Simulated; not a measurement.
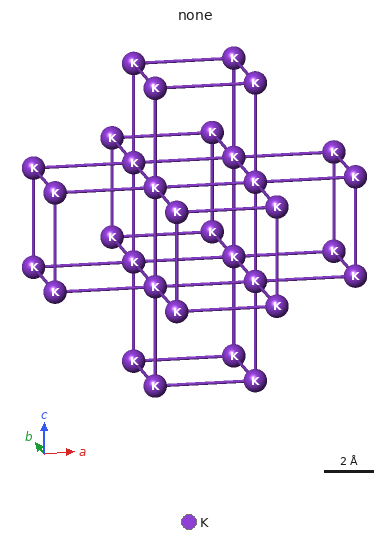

A crystal of K (set up in Pm-3m), relaxed (cell and atoms) with several dispersion corrections. The picture shows the result with none. The picture is a ball-and-stick view of the cell of the calculation, seen slightly off an axis.

Computed with an electronic-structure code: PBEsol, built-in PAW. Settings: plane-wave cutoff 420 eV; k-point mesh 6 × 6 × 6; occupations fermi-dirac; smearing width 0.05 eV; no spin polarisation; cell and atoms relaxed; force threshold 0.01 eV/Å.

| dispersion correction | volume (Å³/atom) | a (Å) |
| --- | --- | --- |
| none | 75.541 | 4.227 |
| D3(BJ) | ? | ? |
| D4 | 73.794 | 4.194 |
| D3(BJ)-ATM | 69.724 | 4.116 |

Q: One row is withheld. What does the calculation give there?

A: With D3(BJ) the volume is the smallest of the series, below D3(BJ)-ATM (69.724). The calculation gives 69.422 Å³/atom (a = 4.110 Å). In order of volume: D3(BJ) < D3(BJ)-ATM < D4 < none; the spread is 8.8 %.

Whether another phase lies lower wasn't checked.

Run times: 4 timed runs behind this took 1.7 to 2.1 s of wall time each, on 2 threads of Arm Neoverse V2. Of these: PBEsol cell relaxation, 1.7 s; PBEsol+D4 cell relaxation, 2.1 s; PBEsol+D3(BJ) cell relaxation, 2.1 s. Each time covers all that its run computed. The hosts were shared, and the program was a development build.
